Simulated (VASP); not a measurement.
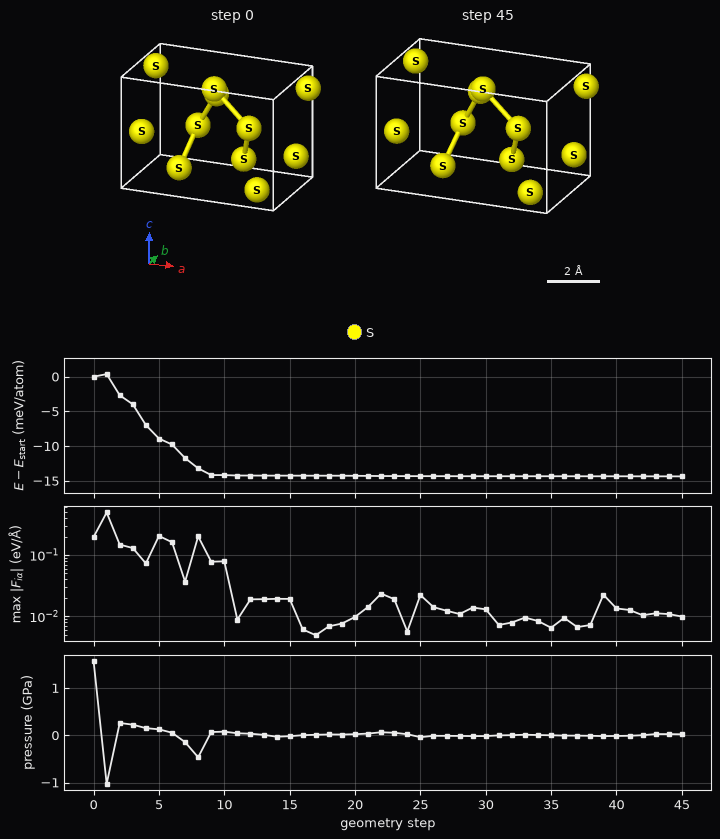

First and last geometry of a relaxation of solid S (set up in P3_221), with the history of the run. Style: ball-and-stick. Shown: the cell of the calculation, slightly off an axis.

The run lets cell and atoms move.

All numbers below come from Kohn-Sham DFT of a periodic cell, PBE, VASP PAW PBE potentials, recommended in VASP 6.6.1.

Input
```
PREC     = Accurate       # precision mode
ENCUT    = 600            # plane-wave cutoff, eV
EDIFF    = 1E-7           # SCF threshold, eV
ISMEAR   = 0              # smearing method
SIGMA    = 0.02           # smearing width, eV
LREAL    = F              # projectors in reciprocal space
LASPH    = T              # aspherical terms in the spheres
NELM     = 80             # most SCF steps
ALGO     = Normal         # electronic algorithm
ISIF     = 3              # what is computed and relaxed
LWAVE    = F              # write WAVECAR
LCHARG   = F              # write CHGCAR
GGA      = PE             # functional
IBRION   = 2              # ionic algorithm
NSW      = 90             # ionic steps
EDIFFG   = -0.005         # ionic threshold
```

Command:
```bash
cat potpaw_PBE.64/S/POTCAR > POTCAR
mpirun -np 1 vasp_std > vasp.out
```

Question: Did the run converge, and what did it change?

Answer: The run was cut off at its time limit before the relaxation converged, so the last structure is only a point on the way. After 45 geometry steps the energy has fallen by 14.4 meV per atom. Largest force component: 0.2 eV/Å at the start, 0.0099 eV/Å at the end. The pressure goes from 1.57 to 0.02 GPa. The largest moves relative to the cell, 0.10 Å, are those of S atoms. The drawn cell changes as follows: a = b 7.848 → 8.788 Å (+12.0 %), c 4.372 → 4.402 Å (+0.7 %); the volume changes by +26.2 %. Near-neighbour distances that change, for instance: S–S 2.056 → 2.068 Å. The space group stays P3_221 (No. 154). At step 1 the optimiser overshot: the energy rose above the start, and later steps came back. The volume changes by over a tenth within one run on a fixed set of plane waves, so the end point should be relaxed again from the new cell. It ran on 1 thread of Intel(R) Xeon(R) Platinum 8488C (Sapphire Rapids), with other jobs on the host.

Limits of the set-up: without a dispersion correction the spacing of layers or molecules that only dispersion holds together is unreliable.

Time and hardware: the PBE cell relaxation behind this (9 atoms in its input) was stopped at its time limit after 2.2 h of wall time on one MPI rank of Intel Xeon Platinum 8488C (Sapphire Rapids). The machine was shared, so the time is rough.
